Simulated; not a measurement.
## Electronic structure of GaP in real space

```cif
data_structure
_symmetry_space_group_name_H-M 'P 1'
_symmetry_Int_Tables_number 1
_cell_length_a 3.8846
_cell_length_b 3.8846
_cell_length_c 6.8147
_cell_angle_alpha 73.440
_cell_angle_beta 73.440
_cell_angle_gamma 60.000
_cell_volume 84.09
loop_
_atom_site_label
_atom_site_type_symbol
_atom_site_fract_x
_atom_site_fract_y
_atom_site_fract_z
_atom_site_occupancy
Ga1 Ga 0.43952 0.43650 0.69275 1
Ga2 Ga 0.55979 0.56368 0.30643 1
P1 P 0.05716 0.05545 0.82973 1
P2 P 0.94354 0.94436 0.17109 1
```

Space group P1; a structure from a database of computed crystals, not necessarily the ambient phase; changed on purpose from its base cell (all atoms moved at random, sigma 0.02 A a component); not relaxed (largest force 0.3 eV/Å).

Theory: DFT PBE, scalar-relativistic, plane waves, PAW.

In a PAW calculation such maps are meaningful between the atoms, not at the nuclei.

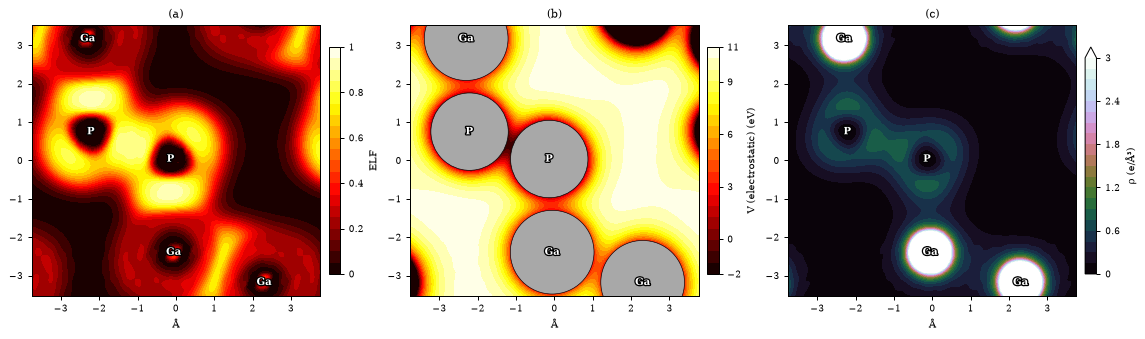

Figure 1. (a) ELF; (b) electrostatic potential (local pseudopotential plus Hartree) felt by an electron; (c) valence pseudo-density on the (11̄0) plane of the standardised cell. Grey discs cover the atomic cores in the potential map.

Read the bonding off the picture.

- The plane passes through Ga and P nuclei.
- P–P (2.20 Å): ρ is about 0.77 e/Å³ halfway; the ELF peaks at about 0.90 between the atoms; a shared electron pair.
- Ga–Ga (2.49 Å): the density is about 0.42 e/Å³ at the midpoint; the ELF peaks at about 0.70 between the atoms.
- Ga–P (2.43 Å): the density is about 0.5 e/Å³ at the midpoint; the ELF peaks at about 0.95 in the valence shell of P, 0.8 Å from its nucleus, and is about 0.75 at the midpoint.
- Between the atoms the lowest density in this plane is 0.01 e/Å³.
- Outside the cores the potential energy rises away from the atoms and is highest about 2.3 Å from the nearest atoms; its zero is arbitrary.

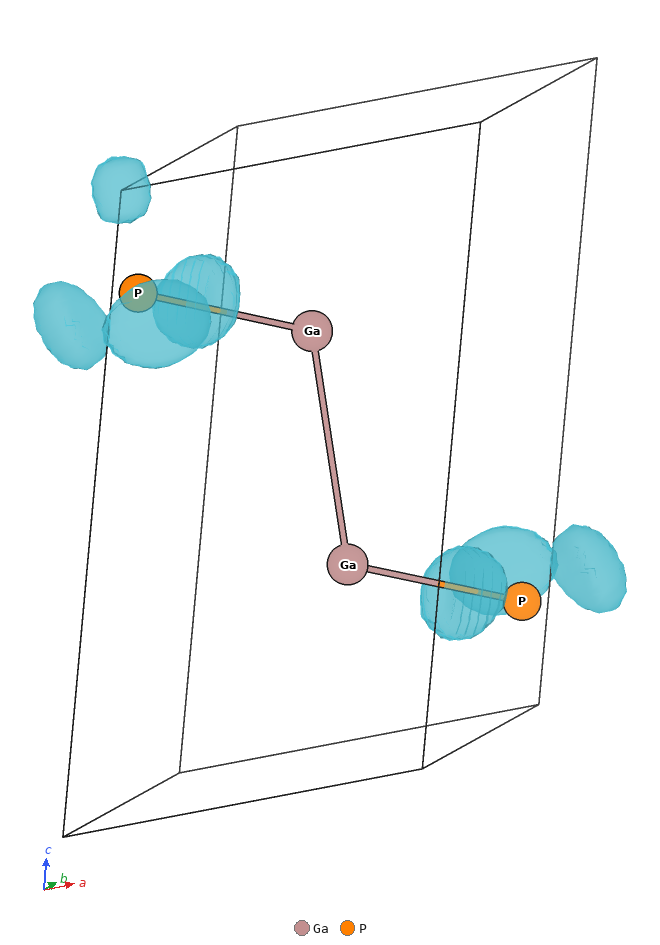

Figure 2. Isosurface of the electron localisation function at 0.85 (cyan), seen slightly off an axis. Core shells and regions of very low density are left out. Sticks mark near contacts.

Identify the bonds, lone pairs and shells in this picture.

At this value the surface marks out one region between bonded P–P atoms (shared pairs) and six lobes of the valence shell of P pointing towards Ga (polar bonds), counted in one cell of 4 atoms. Regions shared between cells count once.


 Ga–P (2.39 Å): the ELF peaks at about 0.95 in the valence shell of P, 0.9 Å from its nucleus, and is about 0.75 at the midpoint.

Metal or insulator at this level of theory?

It is gapped, with a Kohn–Sham gap of 0.72 eV on the k-point mesh, an upper bound to the gap of this method.

The PBE single point behind this (4 atoms in its input) took 2.6 min of wall time on one thread of AMD EPYC 7R13 (Zen 3), with a peak memory of 1.4 GiB. Command: `dft run input.yaml --threads 1 --pin off --max-ram 2560MiB --backend cpu --events-out ev --progress --plain --runs-dir out`. The host was shared, and the program was a development build.
